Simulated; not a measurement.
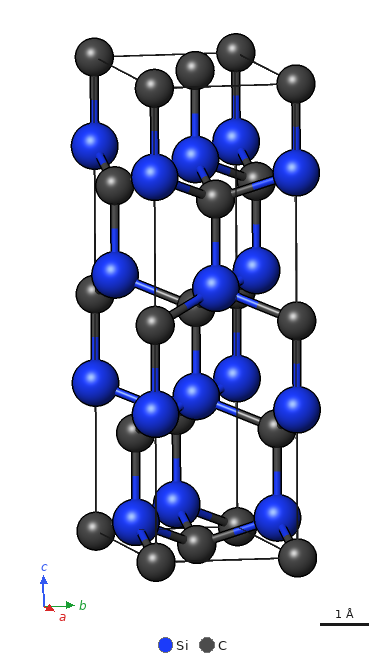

Structure drawing (ball-and-stick), viewed slightly off an axis. The wireframe shows the conventional unit cell.

SiC, space group Cm (No. 8), a = 5.36 Å, b = 3.09 Å, c = 10.13 Å, α = 90.00°, β = 90.86°, γ = 90.00°.

Level of theory and settings: DFT PBE, scalar-relativistic, plane waves, PAW, an energy cutoff of 420 eV, k-points about 0.20 Å⁻¹ apart, Gaussian smearing of 0.05 eV, no spin polarisation.

Does it come out as a metal, or with a gap?

Answer. A semiconductor at this level, with a gap of 2.18 eV on the k-mesh (the true edges may lie between mesh points, so the gap can be somewhat smaller).

State the hydrostatic pressure.

Answer. The computed pressure is 0.0 GPa, close to zero. The stress isn't hydrostatic: its largest component is 2.5 GPa in size.

Origin of the cell: a structure listed in the Materials Project. The cell was then strained or its atoms displaced on purpose. It went into a calculation with the program.

Cost: the PBE single point behind this (8 atoms in its input) needed 6.6 s of wall time on 2 threads of Intel Xeon 6975P-C (Granite Rapids), with a peak memory of 0.57 GiB. The host was shared, so the time is rough. The program was a development build.
